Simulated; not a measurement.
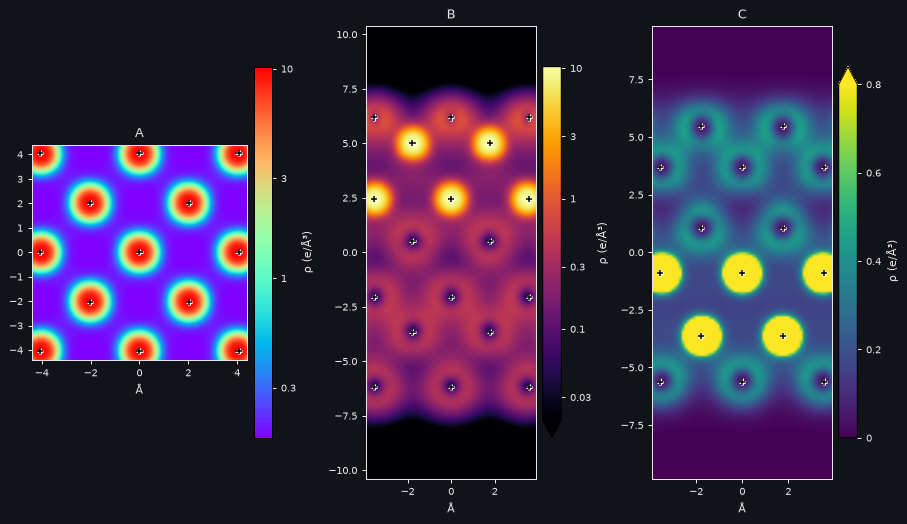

The valence charge density (pseudo) of 3 systems, each on a plane through atoms (crosses mark nuclei in the plane).

Method: DFT PBEsol, scalar-relativistic, plane waves, PAW.

System 1: Ti$_{4}$Si$_{8}$B (slab), the (100) plane of the calculation cell, a cut from vacuum to vacuum. Relaxed with some atoms or directions held in place (force components of up to 0.8 eV/Å remain); computed without spin polarisation.

System 2: TiSi$_{2}$ (slab), the (100) plane of the calculation cell, a cut from vacuum to vacuum. Relaxed with some atoms or directions held in place (force components of up to 0.9 eV/Å remain); computed without spin polarisation.

```yaml
crystal:
  lattice:
    - [3.51705, 0.00000, 0.00000]
    - [0.00000, 3.55562, 0.00000]
    - [0.00000, 0.00000, 28.38289]
  atoms:
    - { symbol: Si, position: [0.00000, 0.25000, 0.29948] }
    - { symbol: Si, position: [0.50000, 0.75000, 0.29974] }
    - { symbol: Ti, position: [0.50000, 0.25000, 0.36898] }
    - { symbol: Si, position: [0.00000, 0.75000, 0.38897] }
    - { symbol: Si, position: [0.00000, 0.25000, 0.44539] }
    - { symbol: Ti, position: [0.50000, 0.75000, 0.46538] }
    - { symbol: Si, position: [0.50000, 0.25000, 0.53509] }
    - { symbol: Si, position: [0.00000, 0.75000, 0.53560] }
    - { symbol: Ti, position: [0.00000, 0.25000, 0.60438] }
    - { symbol: Si, position: [0.50000, 0.75000, 0.62815] }
    - { symbol: Si, position: [0.50000, 0.25000, 0.69037] }
    - { symbol: Ti, position: [0.00000, 0.75000, 0.69557] }
```

System 3: Ti, the (100) plane of the conventional cell. Space group Fm-3m; computed without spin polarisation.

```yaml
crystal:
  lattice:
    - [4.05584, 0.00000, 0.00000]
    - [0.00000, 4.05584, 0.00000]
    - [0.00000, 0.00000, 4.05584]
  atoms:
    - { symbol: Ti, position: [0.00000, 0.00000, 0.00000] }
    - { symbol: Ti, position: [0.50000, 0.50000, 0.00000] }
    - { symbol: Ti, position: [0.50000, 0.00000, 0.50000] }
    - { symbol: Ti, position: [0.00000, 0.50000, 0.50000] }
```

Match each panel to its system.

Answer. Panel A is system 3, Ti: the plane holds Ti. Ti–Ti (2.87 Å): ρ at the midpoint is about 0.2 e/Å³. Panel B is system 1, Ti$_{4}$Si$_{8}$B: the plane holds Si, Ti and B. Ti–B (2.12 Å): the density is about 0.57 e/Å³ at the midpoint. Panel C is system 2, TiSi$_{2}$: the plane holds Si and Ti. Si–Si (2.51 Å): ρ is about 0.39 e/Å³ halfway.

Wall time of the runs: PBEsol cell relaxation, 25 s on one thread of Intel Xeon at 2.5 GHz (Skylake/Cascade Lake); PBEsol relaxation (2 runs, 12 to 13 atoms), 4.1 to 7 min each on one thread of Intel Xeon Platinum 8375C (Ice Lake). Launch command: `dft run input.yaml --threads 1 --pin off --max-ram 2560MiB --backend cpu --events-out ev --progress --plain --runs-dir out`. The times give a sense of scale, and aren't a controlled comparison. The hosts were shared with other jobs. The program was a development build.
